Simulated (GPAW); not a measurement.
```xyz
3
Lattice="3.7980 0.0000 0.0000 -1.8990 3.2892 0.0000 0.0000 0.0000 6.1920" Properties=species:S:1:pos:R:3 pbc="T T T"
Zr    0.0000    0.0000    0.0000
Se    1.8990    1.0964    4.6440
Se    0.0000    2.1928    1.5480
```

Space group P-3m1.

All numbers below come from Kohn-Sham DFT of a periodic cell, PBE, GPAW PAW data sets (gpaw-data 1.2.1) (GPAW 26.7.0).

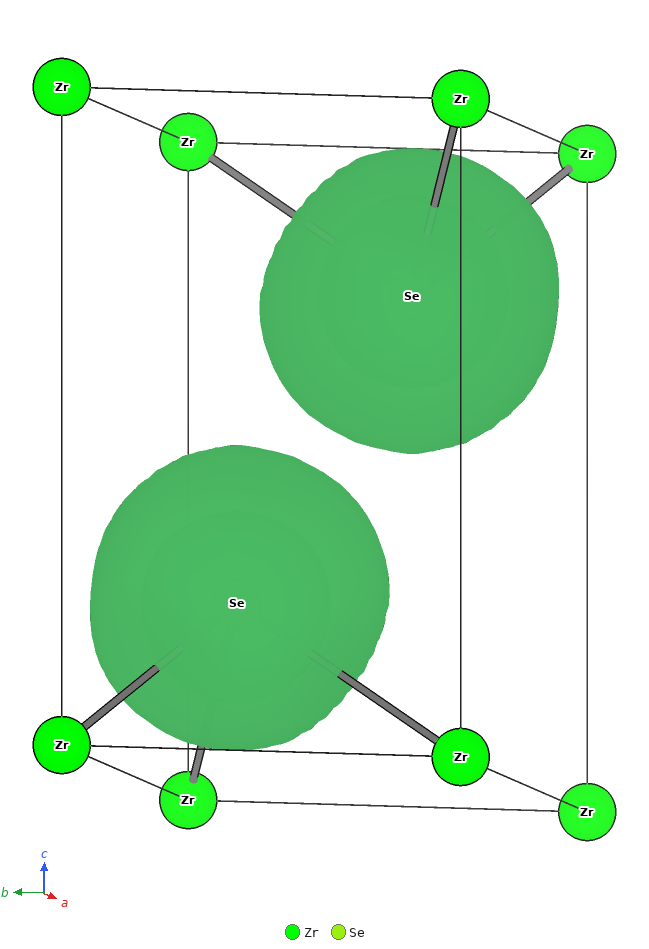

ZrSe$_{2}$. Isosurface of the ELF at 0.6 (green), seen at an oblique angle. Core shells and regions of very low density are left out. Sticks mark near contacts.

In a PAW calculation such maps are meaningful between the atoms, not at the nuclei.

### Describe the localisation domains.

At this value the surface marks out two regions wrapped around Se (the valence shell of each), counted in one cell of 3 atoms. Regions shared between cells count once.

Values along the shortest contacts:
Zr–Se (2.68 Å): the ELF is about 0.45 at the midpoint.

Timing: the PBE single point behind this (3 atoms in its input) took 48 s of wall time on one thread of Arm Neoverse V1. The host was shared, so the time is rough.
